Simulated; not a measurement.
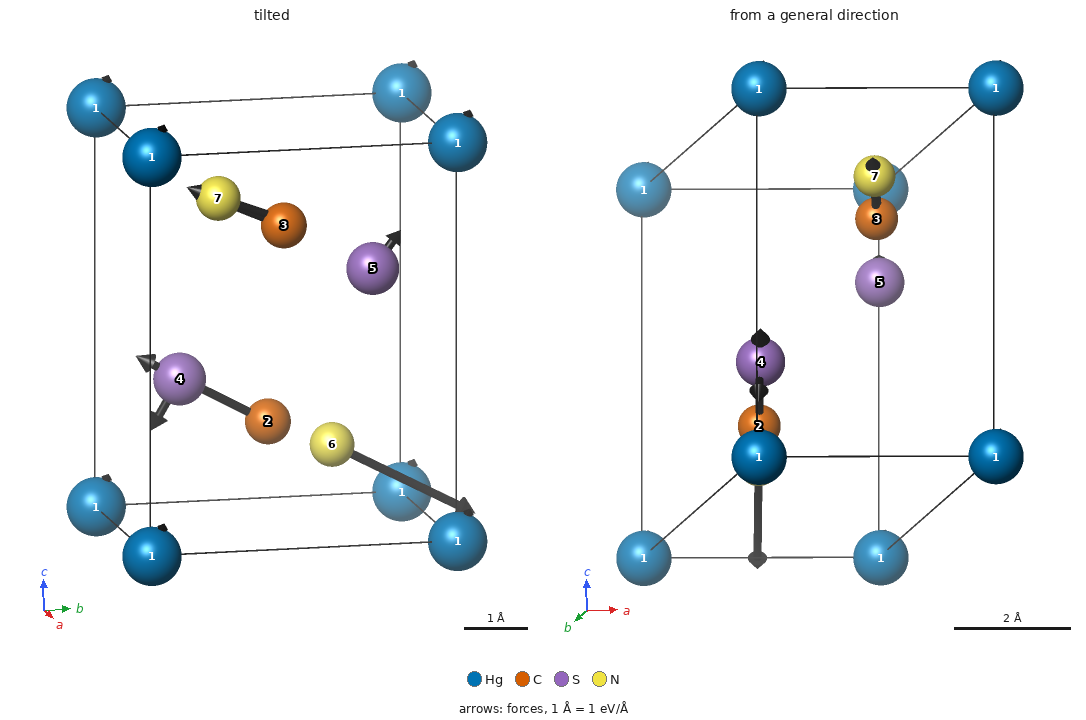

Shown here is a spheres-only view of the crystal, taken slightly off an axis and from a general direction. The lines enclose the simulation cell; boundary atoms appear with their images. The arrows are the computed forces on the atoms.

System: HgC$_{2}$S$_{2}$N$_{2}$. Computational set-up: DFT r2SCAN, scalar-relativistic, plane waves, PAW, wavefunction cutoff 500 eV, an 8×6×4 k-point grid, Gaussian smearing of 0.02 eV, no spin polarisation.

Q: Are the atoms in equilibrium?

A: No. The atoms still feel forces of up to about 2.3 eV/Å, far above a usual threshold of 0.01 to 0.03 eV/Å.

The cell started as a structure listed in the Materials Project. The cell was then strained or its atoms displaced on purpose. An electronic-structure calculation with the program was run on it.

The r2SCAN single point behind this (7 atoms in its input) needed 1.8 min (wall time) on one thread of Intel Xeon at 2.7 GHz, with a peak memory of 0.88 GiB. The host was shared, and the program was a development build.
